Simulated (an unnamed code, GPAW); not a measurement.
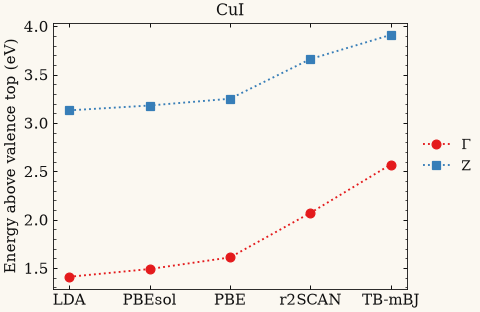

Lowest conduction level at each named k point, counted from the valence-band top at Γ, by several methods on one cell of CuI, space group P4/nmm, 4 atoms in the cell; a = 4.090 Å, c = 6.551 Å (tetragonal axes). All runs are without spin-orbit coupling and carry no moments.

Does TB-mBJ shift these levels rigidly from PBE?

The shifts are +0.96 eV at Γ and +0.66 eV at Z: a spread of 0.30 eV on a mean of 0.81 eV, so one shift doesn't describe them.

How do the methods rank at Γ?

From low to high: LDA 1.41, PBEsol 1.49, PBE 1.61, r2SCAN 2.07, TB-mBJ 2.57 eV. Too close to rank are LDA against PBEsol (different programs, potentials, meshes and cutoffs).

Do the methods agree on which of these conduction levels is lowest?

Yes: all put it at Γ.

```
method      program  Γ (eV)  Z (eV)
   LDA         GPAW    1.41    3.13
PBEsol  unnamed LAPW    1.49    3.18
   PBE         GPAW    1.61    3.25
r2SCAN         GPAW    2.07    3.66
TB-mBJ         GPAW    2.57    3.91
```

Settings. LDA: the program's PAW data sets (release 1.2.1) made for this functional, 5×5×4 k mesh, 450 eV cutoff, Fermi-Dirac smearing of 0.05 eV (GPAW 26.7.0). PBEsol: all-electron LAPW, 7×7×4 k mesh, Fermi-Dirac smearing of 0.05 eV (unnamed code). PBE: GPAW PAW data sets (gpaw-data 1.2.1), 5×5×4 k mesh, 600 eV cutoff, Fermi-Dirac smearing of 0.05 eV (GPAW). r2SCAN: GPAW PAW data sets (gpaw-data 1.2.1), 5×5×4 k mesh, 600 eV cutoff, Fermi-Dirac smearing of 0.05 eV (GPAW 26.7.0). TB-mBJ: GPAW PAW data sets for LDA (gpaw-data 1.2.1), 6×6×4 k mesh, 600 eV cutoff, Fermi-Dirac smearing of 0.05 eV (GPAW).

Runs that lie over 0.07 eV from the median of the programs for their method weren't drawn. The runs come from different programs and meshes, which adds differences of its own. Spin-orbit coupling is left out, which matters for I. The usual form of CuI is zincblende. LDA, GGA and most meta-GGA functionals understate gaps. r2SCAN and TB-mBJ: the PAW data sets were made with another functional. TB-mBJ: this is a model potential built to give gaps, with no total energy.

Wall-clock times with 4 atoms in the input: PBEsol band structure in the unnamed code, 45 s on 2 threads. The hosts were shared, so the times are rough. The unnamed code was a development build.
